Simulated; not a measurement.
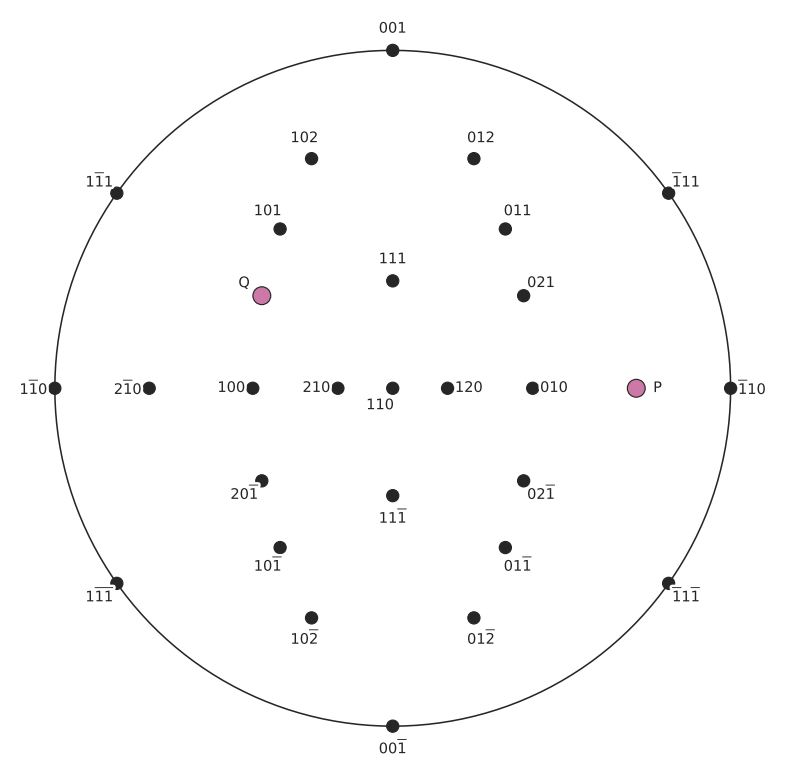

For Na₂S, the geometry relaxed with DFT PBE, scalar-relativistic, plane waves, PAW: stereographic projection of plane normals (upper hemisphere) centred on (1 1 0). Geometry calculated from the standardised cell; symmetry tolerance 0.002 Å.

a = 6.568 Å, b = 6.568 Å, c = 6.568 Å, α = 90.00°, β = 90.00°, γ = 90.00°.

> Index the poles marked P, Q.

P is (−1 2 0), 71.6° from the centre; Q is (2 0 1), 50.8° from the centre.

> What is the angle between the normals of (1 −1 1) and (−1 1 0), and what are their d_hkl = 1/|g|?

144.7°; d = 3.792 Å and 4.644 Å.

The PBE cell relaxation behind this (3 atoms in its input) took 9.4 s (wall time) on one thread of Arm Neoverse V1. The host was shared with other jobs. The program was a development build.
